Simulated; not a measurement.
System: AgBr, space group Fm-3m (No. 225).

Input of the run:
```
crystal:
  lattice:
    - [0.0, 2.87015, 2.87015]
    - [2.87015, 0.0, 2.87015]
    - [2.87015, 2.87015, 0.0]
  atoms:
    - { symbol: Ag, position: [0.0, 0.0, 0.0] }
    - { symbol: Br, position: [0.5, 0.5, 0.5] }
kpoints:
  mp_grid: { grid: [6, 6, 6] }
scf:
  occupations: { method: fermi_dirac, width: 0.05 }
hamiltonian:
  xc: lda
  pseudopotentials: { kind: all_electron, lapw: { basis_error: 0.001 } }
output:
  forces: true
  stress: true
elastic:
  mode: relaxed_ion
  stencil: two_point
```

Launched with:
```bash
dft run input.yaml --threads 1 --pin off --max-ram 3072MiB --backend cpu --events-out ev --progress --plain --runs-dir out
```

Computed with an electronic-structure code: all-electron LAPW DFT, no spin polarisation; elastic constants in Voigt order on the axes of the given cell. Level: LDA.

| setting | value |
| --- | --- |
| k mesh | 6×6×6 |
| occupations | Fermi–Dirac |
| smearing width | 0.05 eV |
| potentials | all electron LAPW, scalar relativistic |
| wave cutoff | 231.8 eV |
| density cutoff | 927 eV |
| program settings | basis error eV/atom 0.001 |

What does the calculation give for the sound velocities against the direction of travel in the xz plane, from the elastic constants and the density?

Along x the longitudinal wave runs at 2.81 km/s and the transverse ones at 1.20 and 1.20 km/s, the same along y and z; along x + y they run at 2.82, 1.20 and 1.17 km/s (density 6.59 g/cm³). Over all directions E runs from 25 to 26 GPa, a ratio of 1.05, so the solid is nearly isotropic. E is 25 GPa along x, y and z alike, and 26 GPa along the body diagonal x + y + z. The Hill averages are K = 40 GPa and G = 9 GPa; K/G = 4.29.

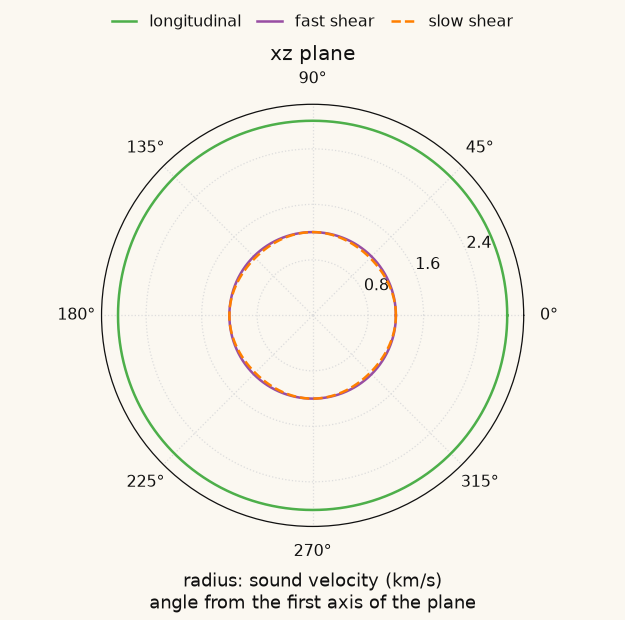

Limits of the calculation: cell stressed by over 3 GPa.

Run time: the LDA elastic-constant run behind this (2 atoms in its input) took 43 s of wall time on one thread of Arm Neoverse V1, with a peak memory of 0.35 GiB. The host was shared, so the time is rough. The program was a development build.
